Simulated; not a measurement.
**Nb2N: molecular dynamics**

System: Nb2N (P-3m1, 3 atoms in the cell).
Method: DFT PBE, scalar-relativistic, plane waves, PAW.

The structure derives from a Materials Project entry. It belongs to a series of runs on one base structure; here: input drawn at random.

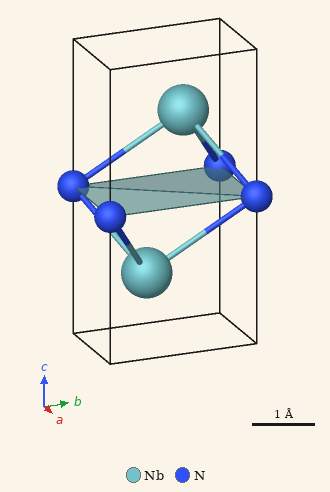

*The structure as given in the input (polyhedral view of the cell of the calculation, seen slightly off an axis; polyhedra are completed across the faces of the cell).*

Input:
```yaml
crystal:
  lattice:
    - [3.1574200603, 0.0, 0.0]
    - [-1.5787100301, 2.7344059826, 0.0]
    - [0.0, 0.0, 4.856693]
  atoms:
    - { symbol: Nb, position: [0.6666666667, 0.3333333333, 0.25242] }
    - { symbol: Nb, position: [0.3333333333, 0.6666666667, 0.74758] }
    - { symbol: "N", position: [0.0, 0.0, 0.5] }
basis:
  ecutwfc: 420
kpoints:
  mp_grid: { grid: [9, 9, 6] }
hamiltonian:
  xc: pbe
scf:
  occupations: { method: gaussian, width: 0.1 }
  max_iter: 30
  convergence: { dr2_threshold: "1e-6 eV" }
output:
  forces: true
  stress: true
  eigenvalues: true
relax:
  adjacent_minimum: "off"
  f_tol: 0.02
md:
  timestep: 0.5
  n_steps: 6
  ensemble: nve
  temperature: 100
  initial_velocities: maxwell_boltzmann
  seed: 61
```

Machine: 1 CPU thread, shared host.

Launched with:
```bash
dft run input.yaml --threads 1 --pin off --max-ram 1331MiB --backend cpu --events-out ev --progress --plain --runs-dir out
```

Output:
```
Error: YAML parse error: relax, md: an input makes one kind of run: give each of these sections an input of its own (the manual's quickstart, § A run on a saved structure, says how one follows another)
```

What the run reported:

- outcome: refused by the program
- space group of the start (tolerance 0.01 Å): P-3m1 (164)

Diagnosis:

The program refused the input: “YAML parse error: relax, md: an input makes one kind of run: give each of these sections an input of its own (the manual's quickstart, § A run on a saved structure, says how one follows another)”

Timing: the PBE relaxation behind this (3 atoms in its input) lasted 0.02 s of wall time on one thread (processor not recorded). The program was a development build.
